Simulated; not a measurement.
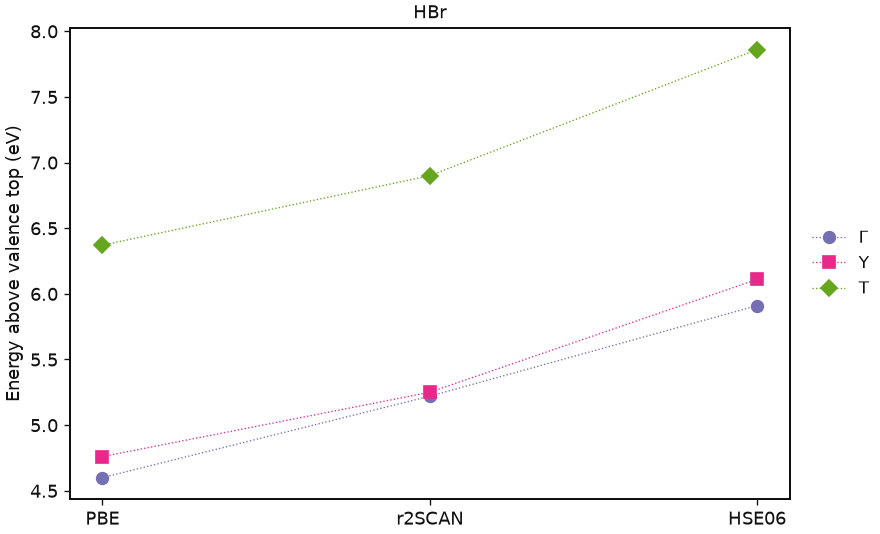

Lowest conduction level at each named k point, counted from the valence-band top at Γ, by several methods on one cell of HBr, space group P2_1 (No. 4), 4 atoms in the cell, relaxed with r2SCAN+rVV10, then under +5.42 % shear xy strain; a = 3.91 Å, b = 4.13 Å, c = 5.38 Å, α = 90.00°, β = 90.00°, γ = 81.05°. All runs are without spin-orbit coupling and carry no moments. Points keep the names that they have in the unstrained cell. The names follow the standardised cell of this lattice; in reduced coordinates of the cell that was run, Y is (0.5, 0.5, 0) and T is (0.5, 0.5, −0.5).

**Does HSE06 shift these levels rigidly from PBE?**

The shifts are +1.31 eV at Γ, +1.35 eV at Y and +1.49 eV at T, and at points that aren't plotted +1.49 eV (Z) and +1.52 eV (S): over the named points that both runs hold, a spread of 0.21 eV on a mean of 1.43 eV, so one shift describes them only roughly.

**How do the methods rank at Γ?**

From low to high: PBE 4.60, r2SCAN 5.22, HSE06 5.91 eV.

```csv
method,program,Γ (eV),Y (eV),T (eV)
PBE,unnamed code,4.60,4.76,6.37
r2SCAN,unnamed code,5.22,5.25,6.90
HSE06,unnamed code,5.91,6.11,7.86
```

Settings. PBE: built-in PAW set, 6×6×6 k mesh, 420 eV cutoff, Fermi-Dirac smearing of 0.02 eV. r2SCAN: built-in PAW set, 6×6×6 k mesh, 500 eV cutoff, fixed occupations. HSE06: built-in PAW set, 4×4×4 k mesh, 420 eV cutoff, fixed occupations.

Spin-orbit coupling is left out, which matters for Br. LDA, GGA and most meta-GGA functionals understate gaps. r2SCAN and HSE06: the PAW data sets were made with another functional. HSE06: the k mesh is thin for exact exchange. The names follow the standardised cell of this lattice; in reduced coordinates of the cell that was run, Z is (0, 0, −0.5) and S is (0.5, 0, 0).

Wall times with 4 atoms in the input: PBE single point, 4 s; r2SCAN single point, 8.8 s; HSE06 single point, 48 s. They ran on 4 threads of Arm Neoverse V1. Launch command: `dft run input.yaml --threads 4 --pin off --max-ram 4608MiB --backend cpu --events-out ev --progress --plain --runs-dir out`. The times give a sense of scale, and aren't a controlled comparison. The hosts were shared, so the times are rough. The program was a development build.
